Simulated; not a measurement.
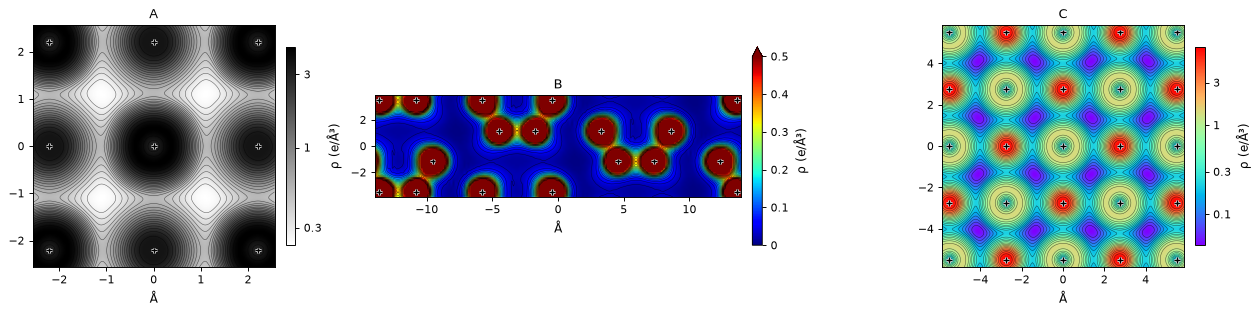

The valence pseudo-density of 3 systems, each on a plane through atoms (crosses mark nuclei in the plane).

Theory: Kohn-Sham DFT of a periodic cell, PBE0, built-in PAW.

System 1: BaO, the (100) plane of the conventional cell. Space group Fm-3m.

System 2: TaN, the (010) plane of the conventional cell. Space group Fm-3m; a cell that goes back to a database of computed crystals (as listed there, or changed since), not necessarily the ambient phase; computed pressure about −9 GPa in this cell.

System 3: InSe, the (110) plane of the conventional cell. Space group R3m.

```cif
data_structure
_symmetry_space_group_name_H-M 'P 1'
_symmetry_Int_Tables_number 1
_cell_length_a 4.0507
_cell_length_b 4.0507
_cell_length_c 27.2049
_cell_angle_alpha 90.000
_cell_angle_beta 90.000
_cell_angle_gamma 120.000
_cell_volume 386.58
loop_
_atom_site_label
_atom_site_type_symbol
_atom_site_fract_x
_atom_site_fract_y
_atom_site_fract_z
_atom_site_occupancy
In1 In 0.66667 0.33333 0.22624 1
In2 In 0.33333 0.66667 0.55957 1
In3 In 0.00000 0.00000 0.89291 1
In4 In 0.66667 0.33333 0.32910 1
In5 In 0.33333 0.66667 0.66243 1
In6 In 0.00000 0.00000 0.99577 1
Se1 Se 0.00000 0.00000 0.18050 1
Se2 Se 0.66667 0.33333 0.51384 1
Se3 Se 0.33333 0.66667 0.84717 1
Se4 Se 0.33333 0.66667 0.04149 1
Se5 Se 0.00000 0.00000 0.37483 1
Se6 Se 0.66667 0.33333 0.70816 1
```

Question: Which map belongs to which system?

Answer: Panel A is system 2, TaN: the plane holds Ta and N. Ta–N (2.21 Å): ρ at the midpoint is about 0.53 e/Å³. Panel B is system 3, InSe: the plane holds In and Se. In–Se (2.65 Å): ρ is about 0.41 e/Å³ halfway. Panel C is system 1, BaO: the plane holds Ba and O. Ba–O (2.75 Å): the density is about 0.24 e/Å³ at the midpoint.

Wall times: PBE0 single point (2 runs, 2 atoms), 7.4 to 11 s each on 2 threads of Arm Neoverse V1; PBE0 cell relaxation (4 atoms), 12 min on 2 threads of Arm Neoverse V2. Launch command: `dft run input.yaml --threads 2 --pin off --max-ram 5632MiB --backend cpu --events-out ev --progress --plain --runs-dir out`. This isn't a like-for-like benchmark. The hosts were shared, so the times are rough. The program was a development build.
